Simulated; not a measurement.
LiHPd: several calculations on one system

### Relaxation

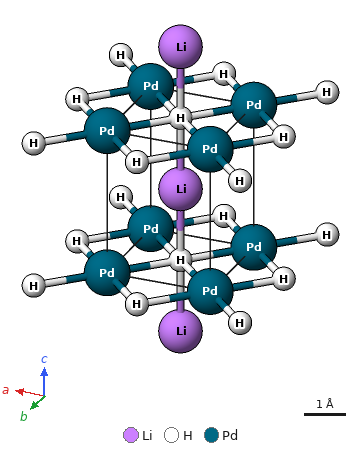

Starting structure of a crystal of LiHPd (set up in P4/mmm). Style: ball-and-stick. Shown: the cell of the calculation, from a free direction.

All numbers below come from an electronic-structure code, DFT PBEsol, scalar-relativistic, plane waves, PAW.

The input:
```yaml
crystal:
  lattice:
    - [2.7794667, 0.0, 0.0]
    - [0.0, 2.7794667, 0.0]
    - [0.0, 0.0, 3.90431543]
  atoms:
    - { symbol: Li, position: [0.5, 0.5, 0.5] }
    - { symbol: H, position: [0.5, 0.5, 0.0] }
    - { symbol: Pd, position: [0.0, 0.0, 0.0] }
basis:
  ecutwfc: 420
kpoints:
  mp_grid: { grid: [16, 16, 12] }
hamiltonian:
  xc: pbesol
scf:
  occupations: { method: gaussian, width: 0.1 }
output:
  forces: true
  stress: true
  eigenvalues: true
relax:
  adjacent_minimum: "off"
  f_tol: 0.005
  max_steps: 80
  cell: { stress_tol: 0.05 }
```

Launched with:
```bash
dft run input.yaml --threads 1 --pin off --max-ram 1331MiB --backend cpu --events-out ev --progress --plain --runs-dir out
```

> Predict the outcome.

The energy falls by 5.1 meV per cell of the calculation in 3 accepted moves (4 points after the start). All forces vanish by symmetry, so only the cell relaxes. The pressure goes from −1.78 to 0.00 GPa. The SCF was repeated once at an unchanged geometry on a basis and grid sized afresh for the cell, which shifted the energy by 0.2 meV per cell of the calculation at most. No atom moves by more than 0.005 Å relative to the cell. Cell: a = b 2.779 → 2.754 Å (−0.9 %), c 3.904 → 3.938 Å (+0.9 %). Volume −1.0 %. Near-neighbour distances that change, for instance: Pd3–Pd3 2.779 → 2.754 Å, H2–Pd3 1.965 → 1.947 Å, Li1–H2 1.952 → 1.969 Å. The space group stays P4/mmm (No. 123). The run took of the order of 50 core-seconds on a shared host.

After the run, drawn alike:

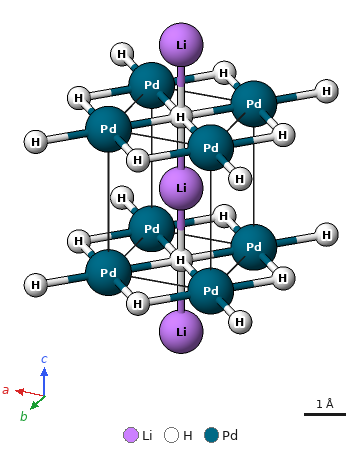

### A change

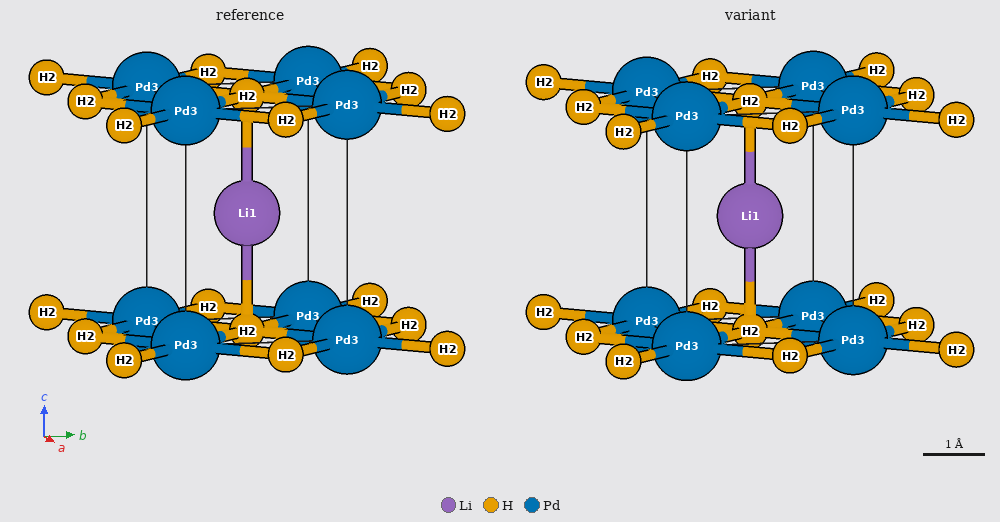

Left: solid LiHPd (set up in P4/mmm). Right: the same structure after one change, at the same scale. A ball-and-stick model of the cell of the calculation, seen slightly off an axis.

These are results of DFT PBEsol, scalar-relativistic, plane waves, PAW, not measurements. Settings: plane-wave cutoff 420 eV; k-point mesh 16 × 16 × 10; occupations gaussian; smearing width 0.1 eV; no spin polarisation.

**What was changed?**

Biaxial strain in the a–b plane, +3.0 %, is applied. The c axis and the atoms are relaxed.

**What does the change do?**

It costs 16.0 meV per atom. Pressure: 0.0 GPa before, −5.4 GPa after. The principal stresses (compression positive) are 0.0 GPa along c and −8.1 GPa across it. The volume changes by +3.8 %, with a = b 2.754 → 2.837 Å (+3.0 %), c 3.938 → 3.853 Å (−2.2 %). The atoms keep their places relative to the cell (all moves are under 0.005 Å). Near-neighbour distances before and after: H–Pd 1.947 → 2.006 Å, H–Li 1.969 → 1.926 Å. The space group stays P4/mmm (No. 123).

### Series

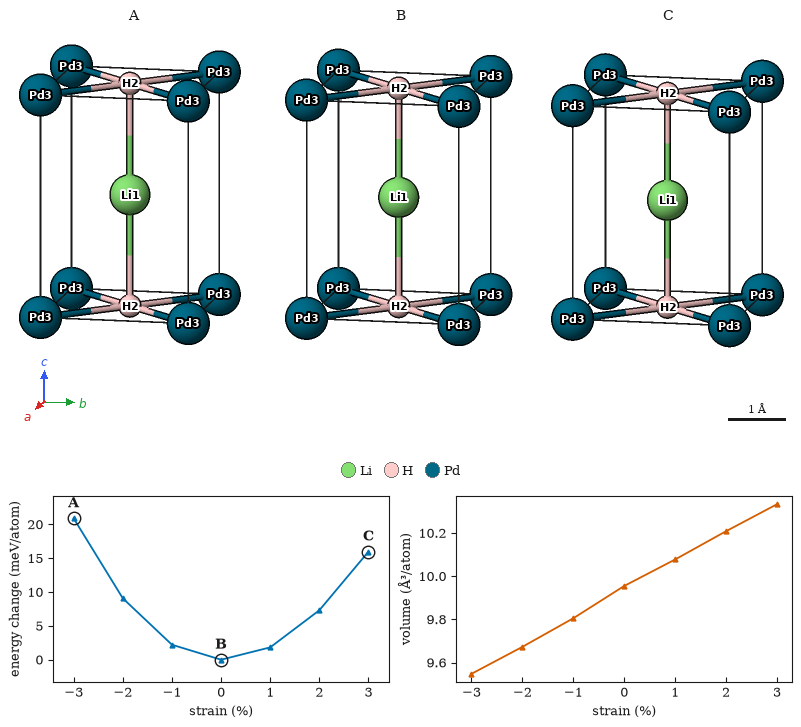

Members of a series of calculations on crystalline LiHPd (set up in P4/mmm), marked on the first curve. A ball-and-stick model of the cell of the calculation, seen slightly off an axis.

Theory: DFT PBEsol, scalar-relativistic, plane waves, PAW. Settings: plane-wave cutoff 420 eV; k-point mesh 16 × 16 × 10; occupations gaussian; smearing width 0.1 eV; no spin polarisation.

Describe the series.

Biaxial strain in the a–b plane, c and atoms relaxed. A (strain −3.0 %): energy change 20.9 meV/atom, volume 9.55 Å³ per atom. B (strain 0.0 %): energy change 0.0 meV/atom, volume 9.95 Å³ per atom. C (strain 3.0 %): energy change 16.0 meV/atom, volume 10.33 Å³ per atom. The rest compares A with C. The drawn cell changes as follows: a = b 2.671 → 2.837 Å (+6.2 %), c 4.014 → 3.853 Å (−4.0 %); the volume changes by +8.2 %. Among the bonded contacts that change: H–Pd 1.889 → 2.006 Å, H–Li 2.007 → 1.926 Å.
